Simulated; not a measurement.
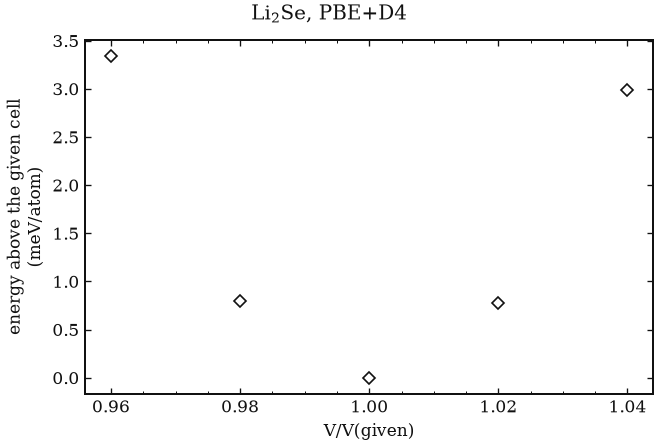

The plot gives the computed energy above the given cell against V/V(given) for Li₂Se, space group Fm-3m (No. 225).

The given structure:
```yaml
crystal:
  lattice:
    - [0.00000, 2.96835, 2.96835]
    - [2.96835, 0.00000, 2.96835]
    - [2.96835, 2.96835, 0.00000]
  atoms:
    - { symbol: Li, position: [0.25000, 0.25000, 0.25000] }
    - { symbol: Li, position: [0.75000, 0.75000, 0.75000] }
    - { symbol: Se, position: [0.00000, 0.00000, 0.00000] }
```

Method: plane-wave density functional theory, PAW datasets, Gaussian smearing 0.05 eV: equation of state, the given zero-pressure cell scaled in volume with shape and atoms relaxed (as far as symmetry leaves them free). Level: PBE with D4, no spin polarisation. The state reached is without moments.

```json
{"setting": "exact exchange fraction", "value": "0"}
{"setting": "fraction rule", "value": "fixed"}
{"setting": "exchange screening", "value": "0 1/Å"}
{"setting": "wave cutoff", "value": "420 eV"}
{"setting": "k mesh", "value": "8×8×8"}
```

V(given) is 17.44 Å³/atom.

From this curve and the settings, what does the calculation give for the pressure at the same points?

The pressure falls from 1.59 GPa at V/V(given) 0.96 to −1.32 GPa at 1.04, and changes sign near 1.00.

```csv
V/V(given),pressure (GPa)
0.96,1.59
0.98,0.75
1.00,-0.01
1.02,-0.70
1.04,-1.32
```

Timing: 5 of the runs behind this (inputs of 3 atoms) needed 0.6 to 0.63 s of wall time each (median 0.61 s), on 4 threads of Arm Neoverse V1. Launch command: `dft run input.yaml --threads 4 --pin off --max-ram 8192MiB --backend cpu --events-out ev --progress --plain --runs-dir out`. The hosts were shared, so the times are rough. The program was a development build.
